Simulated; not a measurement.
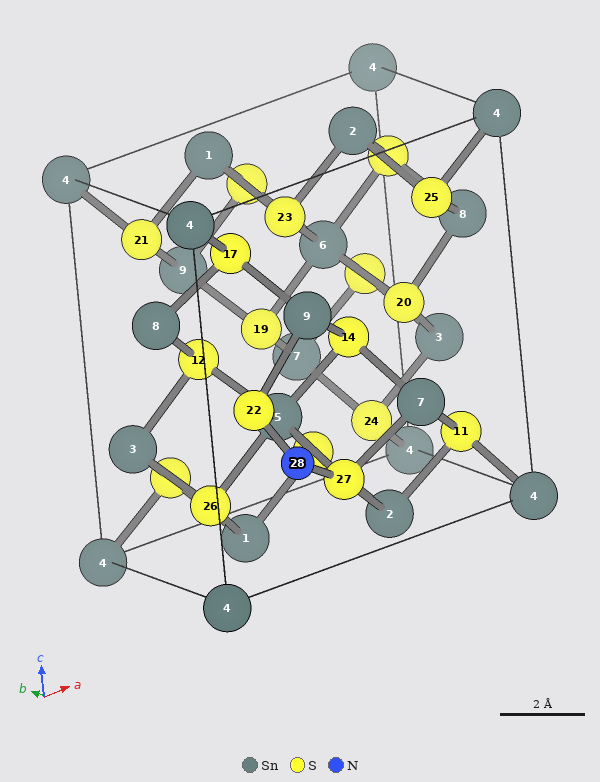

*The structure (ball-and-stick view of the cell of the calculation, seen slightly off an axis; atoms are numbered from 1 in the order of the input). An atom can appear more than once, as a periodic image.*

Run report: Sn9S18N, single-point calculation (part 1 of 2)

The run: single-point calculation of Sn9S18N (defect cell, 28 atoms in the cell). Method and program: DFT, PBE, plane waves, PAW, spin-polarised.

The structure derives from a Materials Project entry. Figures and captions count atoms from 1; the log counts them from 0 in places.

### Output
```
Engine: dft, x86_64-unknown-linux-gnu
Pseudopotentials: kind: paw
Pseudopotential: Sn, paw, valence charge 14, recommended cutoff 420 eV (normal), Sn.paw
Pseudopotential: S, paw, valence charge 6, recommended cutoff 420 eV (normal), S.paw
Pseudopotential: N, paw, valence charge 5, recommended cutoff 420 eV (normal), N.paw
Functional definition: PBE
  parameter kappa = 0.804
  parameter beta = 0.06672455060314922
  exchange = pbe_x(kappa = kappa, mu = beta*pi^2/3)
  correlation = pbe_c(beta = beta)
Crystal: 28 atoms, lattice volume = 729.765 Å³
Basis set: ecut = 420 eV, 14267 PW (Γ), exchange–correlation on 128×128×128 points (8 copies of the dense FFT grid, shifted against one another)
Bands: 148, of which v1, the nominal top of the filled ones, is band 120 counted from 1 (119 counted from 0)
Symmetry: 1 space group operations
Space group: P1 (ITA 1), of the structure as read, at distance tolerance 9.0e-5 Å
Magnetic group: BNS 1.1 (UNI 1), of the structure as read, at distance tolerance 9.0e-5 Å
k-points: 4 of 8 (time reversal used)
Non-local potential: Sn, projectors of the file, l = 0: 2, l = 1: 2, l = 2: 2, l = 3: 2
Non-local potential: S, projectors of the file, l = 0: 2, l = 1: 2, l = 2: 2
Non-local potential: N, projectors of the file, l = 0: 2, l = 1: 2, l = 2: 1
PAW form: soft (Blöchl's): semilocal exchange-correlation on the pseudo side does not see the compensation charge
PAW one-centre angular grid: Sn, 590 points (default); XC on 64 Gauss nodes
PAW one-centre angular grid: S, 110 points (default); XC on 64 Gauss nodes
PAW one-centre angular grid: N, 110 points (default); XC on 64 Gauss nodes
Initial density: superposition of atomic densities (chi_scale 0.1, normalization cell, long waves kept (reshape's long-wave potential 0.32 eV rms))
Starting moments: Σ|m| = 1 μB on 5 of 28 sites
Initial wavefunctions: pseudopotential atomic-orbital guess
Functional: x = pbe(κ = 0.804, μ = 0.2195149727645171), c = pbe(β = 0.06672455060314922)
SCF iter   1: F=—  HF=-70849.389592 eV  |F-HF|=—  |Δ(HF+E_count)|=         —  Δρ=1.92e-2 (↑1.92e-2 ↓1.83e-2)  dr2=2.23e1  dr2_m=2.99e-2  M=0.420 μB ∫|m|=0.514 μB  β_m=0.30  ethr=3.10e-3  ⟨swp⟩=6.1  Hψ=4753  notcnv=0  defer=85
preconditioner: auto → Resta (q_TF=auto, 2.265 Å⁻¹)  ε∞=3.0  [insulator: Δε(μ)=0.014 eV  Ē_g=15.149 eV  σ=0.010 eV  W_gap=0.67  n_scr=148 (ndim 8)  ℏωp=21.3 eV  f_vac=0.117  D(μ)=19.05/eV (n_scr^D=136)  ε∞_Penn≈3.0]
spin=Collinear: Resta preconditioning applied to the charge; magnetization (m = ρ↑ − ρ↓) channel mixes plain (no charge-response kernel on spin).
SCF iter   2: F=—  HF=-70846.597105 eV  |F-HF|=—  |Δ(HF+E_count)|=    2.79e0  Δρ=1.37e-2 (↑1.24e-2 ↓1.37e-2)  dr2=4.68e0  dr2_m=2.69e-2  M=0.564 μB ∫|m|=0.618 μB  β_m=0.30  ethr=3.10e-3  ⟨swp⟩=3.0  Hψ=2021  notcnv=0  defer=160
SCF iter   3: F=—  HF=-70845.959655 eV  |F-HF|=—  |Δ(HF+E_count)|=   6.37e-1  Δρ=8.62e-3 (↑8.23e-3 ↓8.62e-3)  dr2=1.77e0  dr2_m=1.53e-2  M=0.590 μB ∫|m|=0.640 μB  β_m=0.30  ethr=1.96e-3  ⟨swp⟩=2.0  Hψ=1633  notcnv=0  defer=160
SCF iter   4: F=—  HF=-70845.706084 eV  |F-HF|=—  |Δ(HF+E_count)|=   2.54e-1  Δρ=3.49e-3 (↑3.43e-3 ↓3.49e-3)  dr2=2.18e-1  dr2_m=1.39e-2  M=0.878 μB ∫|m|=0.918 μB  β_m=0.30  ethr=7.41e-4  ⟨swp⟩=2.0  Hψ=1528  notcnv=0  defer=160
SCF iter   5: F=—  HF=-70845.722734 eV  |F-HF|=—  |Δ(HF+E_count)|=   1.66e-2  Δρ=1.98e-3 (↑1.74e-3 ↓1.98e-3)  dr2=4.30e-2  dr2_m=1.10e-2  M=0.999 μB ∫|m|=1.041 μB  β_m=0.30  ethr=9.10e-5  ⟨swp⟩=2.0  Hψ=1688  notcnv=0  defer=160
SCF iter   6: F=—  HF=-70845.736195 eV  |F-HF|=—  |Δ(HF+E_count)|=   1.35e-2  Δρ=1.18e-3 (↑1.18e-3 ↓1.08e-3)  dr2=7.82e-3  dr2_m=6.58e-3  M=1.000 μB ∫|m|=1.049 μB  β_m=0.30  ethr=1.80e-5  ⟨swp⟩=2.8  Hψ=1638  notcnv=0  defer=160
SCF iter   7: F=—  HF=-70845.744490 eV  |F-HF|=—  |Δ(HF+E_count)|=   8.30e-3  Δρ=8.55e-4 (↑8.55e-4 ↓7.45e-4)  dr2=1.03e-3  dr2_m=4.01e-3  M=1.000 μB ∫|m|=1.055 μB  β_m=0.30  ethr=3.27e-6  ⟨swp⟩=2.0  Hψ=1661  notcnv=0  defer=160
Mixer restart at iter 7: flushing history
spin-set hold released at iteration 7 (site moments contracting): the magnetisation degrees of freedom join the quasi-Newton model from the next iteration; the mixer history was flushed
SCF iter   8: F=—  HF=-70845.747848 eV  |F-HF|=—  |Δ(HF+E_count)|=   3.36e-3  Δρ=6.55e-4 (↑6.55e-4 ↓5.89e-4)  dr2=5.79e-4  dr2_m=2.44e-3  M=1.000 μB ∫|m|=1.060 μB  β_m=0.65  ethr=4.31e-7  ⟨swp⟩=2.0  Hψ=1721  notcnv=0  defer=160
SCF iter   9: F=—  HF=-70845.753429 eV  |F-HF|=—  |Δ(HF+E_count)|=   5.58e-3  Δρ=2.20e-4 (↑2.20e-4 ↓1.22e-4)  dr2=1.15e-3  dr2_m=4.83e-5  M=1.000 μB ∫|m|=1.085 μB  β_m=0.54  ethr=2.42e-7  ⟨swp⟩=3.0  Hψ=2386  notcnv=0  defer=160
SCF iter  10: F=—  HF=-70845.753359 eV  |F-HF|=—  |Δ(HF+E_count)|=   7.04e-5  Δρ=7.83e-5 (↑4.70e-5 ↓7.83e-5)  dr2=5.05e-5  dr2_m=2.02e-5  M=1.000 μB ∫|m|=1.087 μB  β_m=0.64  ethr=2.42e-7  ⟨swp⟩=2.1  Hψ=1794  notcnv=0  defer=160
SCF iter  11: F=—  HF=-70845.753823 eV  |F-HF|=—  |Δ(HF+E_count)|=   4.64e-4  Δρ=3.07e-5 (↑3.07e-5 ↓2.77e-5)  dr2=1.22e-5  dr2_m=4.64e-6  M=1.000 μB ∫|m|=1.089 μB  β_m=0.69  ethr=2.11e-8  ⟨swp⟩=2.0  Hψ=1726  notcnv=0  defer=160
SCF iter  12: F=—  HF=-70845.753832 eV  |F-HF|=—  |Δ(HF+E_count)|=   8.81e-6  Δρ=1.00e-5 (↑1.00e-5 ↓9.80e-6)  dr2=1.01e-6  dr2_m=5.62e-7  M=1.000 μB ∫|m|=1.089 μB  β_m=0.74  ethr=5.10e-9  ⟨swp⟩=2.0  Hψ=1620  notcnv=0  defer=160
SCF iter  13: F=—  HF=-70845.753833 eV  |F-HF|=—  |Δ(HF+E_count)|=   9.61e-7  Δρ=4.29e-6 (↑3.96e-6 ↓4.29e-6)  dr2=1.90e-7  dr2_m=9.92e-8  M=1.000 μB ∫|m|=1.089 μB  β_m=0.80  ethr=4.22e-10  ⟨swp⟩=3.0  Hψ=1657  notcnv=0  defer=160
SCF iter  14: F=—  HF=-70845.753833 eV  |F-HF|=—  |Δ(HF+E_count)|=   1.32e-7  Δρ=1.75e-6 (↑1.75e-6 ↓1.41e-6)  dr2=2.86e-8  dr2_m=1.43e-8  M=1.000 μB ∫|m|=1.089 μB  β_m=0.87  ethr=4.18e-11  ⟨swp⟩=14.4  Hψ=6247  notcnv=0
SCF iter  15: F=—  HF=-70845.753833 eV  |F-HF|=—  |Δ(HF+E_count)|=   2.22e-8  Δρ=6.20e-7 (↑6.20e-7 ↓4.89e-7)  dr2=1.09e-8  dr2_m=1.20e-9  M=1.000 μB ∫|m|=1.089 μB  β_m=0.79  ethr=1.20e-11  ⟨swp⟩=3.4  Hψ=2816  notcnv=0
SCF iter  16: F=-70845.753833 eV  HF=-70845.753833 eV  |F-HF|=4.66e-10  |Δ(HF+E_count)|=  1.46e-10  Δρ=2.23e-7 (↑1.61e-7 ↓2.23e-7)  dr2=9.05e-10  dr2_m=1.64e-10  M=1.000 μB ∫|m|=1.089 μB  ethr=4.58e-12  ⟨swp⟩=3.0  Hψ=2667  notcnv=0
SCF 1 converged in 16 iterations: F = -70845.753833 eV  dr2 = 9.05e-10
  greatest PAW one-centre occupation: 0.993 electrons in one spin orbital (limit 2), on the Sn atom at site 1 (counted from 0), in its partial waves of l = 2
```

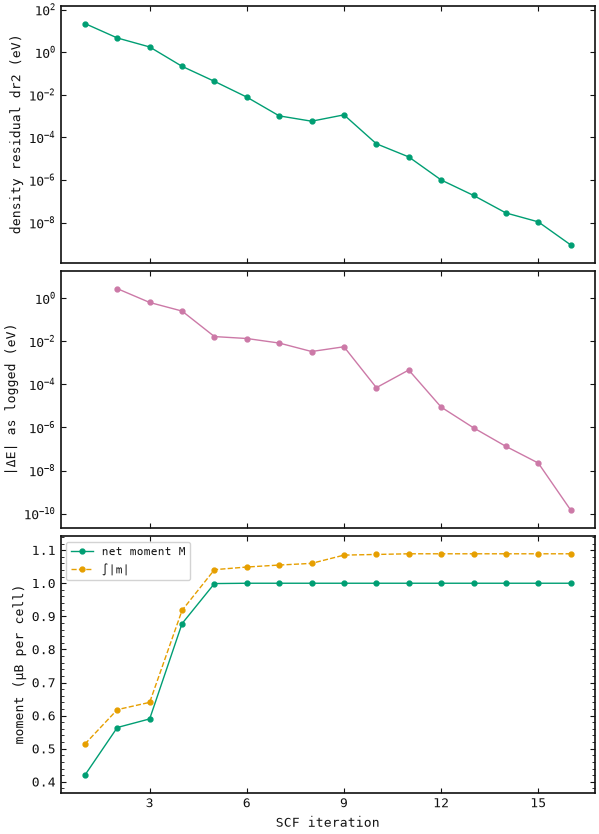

*Convergence of the self-consistent field: density residual dr2, size of the energy change and magnetic moment against the SCF iteration.*

The residual falls almost steadily, with no more than small rises. The net moment goes from 0.4 to 1.0 μB per cell.

```
SCF converged after 16 iterations
Magnetization: 1.0000 μB (120.0000 up, 119.0000 down)
Absolute magnetization: 1.0639 μB (∫|ρ↑−ρ↓|, with the PAW one-centre terms)
Spin contamination: 0.0021 ħ² per cell (⟨S²⟩ above its minimum at these occupations)
Per-site moments (μB) at R_I (Å): [(0.005079950273634338, 1.06142941464857), (0.10390664305386231, 1.0640711950760111), (0.0030297578921858965, 1.0573962203583984), (0.006630685988184698, 1.061723833218467), (0.032578701637591405, 1.0395823392431662), (0.002170059688730549, 1.0383007912705753), (0.0041789173534455895, 1.0641009348055586), (0.005776815968133879, 1.026657134954291), (0.0035788348681084683, 1.0605749975947947), (0.04718049028551288, 1.0395823392431662), (0.12021100263969989, 1.0706369618167821), (0.003903459402017461, 1.0481626341383037), (0.0036742643221396925, 1.06142941464857), (0.04090556614916184, 1.0693624426534662), (0.0036205833658343556, 1.026657134954291), (0.0011561871231023314, 1.0641009348055586), (0.012372560914601857, 1.0377835827130815), (0.0032288485913112503, 1.0605749975947947), (0.007737804224619071, 1.0383007912705753), (0.005370684592266687, 1.0563065732019008), (0.0010555899672870651, 1.061723833218467), (0.002100832866175941, 0.6858443333506395), (0.07689172778543146, 1.0674172106851898), (0.006327783343187111, 1.065843101936019), (0.0507994629171473, 1.0604339967941863), (0.03285456244145889, 1.0573962203583984), (0.006405168823158708, 0.6988343729788681), (0.027199677714548082, 0.6858443333506395)]
Free energy (F): -70845.753833 eV
Harris-Foulkes:  -70845.753833 eV  (|F-HF|=4.66e-10)
Internal energy: -70845.753833 eV  (E = F + TS)
E sigma→0 (E₀):  -70845.753833 eV
Fermi energy:    5.651349 eV
--- Per-component energies (eV) ---
  E_band       = -1527.644649
  E_kinetic    = 3722.629447
  E_local      = -18664.032349  (includes V_loc(G=0)·N_el)
  E_nonlocal   = 285.945179
  E_hartree    = 9496.723623
  E_xc         = -5229.753606
  E_vxc        = -2489.994140  (∫ρ·V_xc dr)
  E_paw        = -48204.534074  (= ΣΔE_a)
  E_vpaw       = -3375.640837  (= ΣTr[D̂ρ^β])
  E_aug_tail   = 0.000114  (compensation charges beyond the density's cutoff)
  E_ewald      = -12252.732167
  E_smearing   = -0.000000  (= −TS)
  E_closure    = 0.000000  (closes the sum)
  Σ components = -70845.753833   (vs F -70845.753833, Δ=0.00e0)
--- Forces (eV/Å), atoms counted from 1 ---
  atom   1  Sn     0.00262298    -0.00073836    -0.00278591
  atom   2  Sn    -0.00006317     0.00438040    -0.00281566
  atom   3  Sn     0.00057752    -0.00012859     0.00331810
  atom   4  Sn    -0.00101364     0.00150738     0.00764678
  atom   5  Sn     0.00275886     0.00092437    -0.00536346
  atom   6  Sn    -0.00105910    -0.00194053    -0.00044581
  atom   7  Sn     0.00154578     0.00108717     0.00180871
  atom   8  Sn    -0.00011710    -0.00063638     0.00591938
  atom   9  Sn    -0.00156761     0.00193507    -0.00576844
  atom  10  S      0.00055634    -0.00082344    -0.00025733
  atom  11  S      0.00075645     0.00105284     0.00073789
  atom  12  S     -0.00040436    -0.00091379    -0.00150363
  atom  13  S      0.00168348     0.00102854     0.00095461
  atom  14  S     -0.00264526     0.00188092     0.00146521
  atom  15  S     -0.00018130    -0.00157675    -0.00214504
  atom  16  S     -0.00225148     0.00005008     0.00238735
  atom  17  S     -0.00027495    -0.00086769    -0.00203236
  atom  18  S      0.00005862    -0.00174070    -0.00073775
  atom  19  S     -0.00087985    -0.00228078    -0.00109200
  atom  20  S      0.00160540     0.00369153    -0.00141061
  atom  21  S     -0.00151475    -0.00125641    -0.00045070
  atom  22  S     -0.00737294    -0.00212729    -0.00249179
  atom  23  S     -0.00242227    -0.00253079    -0.00045039
  atom  24  S      0.00157701    -0.00081856     0.00161163
  atom  25  S     -0.00105344    -0.00067123    -0.00086057
  atom  26  S      0.00071093    -0.00187966     0.00025518
  atom  27  S     -0.00023850     0.00351158     0.00575369
  atom  28  N      0.00860816    -0.00011366    -0.00122758
  max |Σ_I F_I| component: 1.95e-5 eV/Å
--- Band table (eV; the first three rows and the last of 8) ---
```

Cost: the run behind this (28 atoms in its input) needed 15 s of wall time on 4 threads of AMD EPYC 9R45 (Zen 5), with a peak memory of 2.4 GiB. Launch command: `dft run input.yaml --threads 4 --pin off --max-ram 10240MiB --backend cpu --events-out ev --progress --plain --runs-dir out`. The host was shared, so the time is rough. The program was a development build.
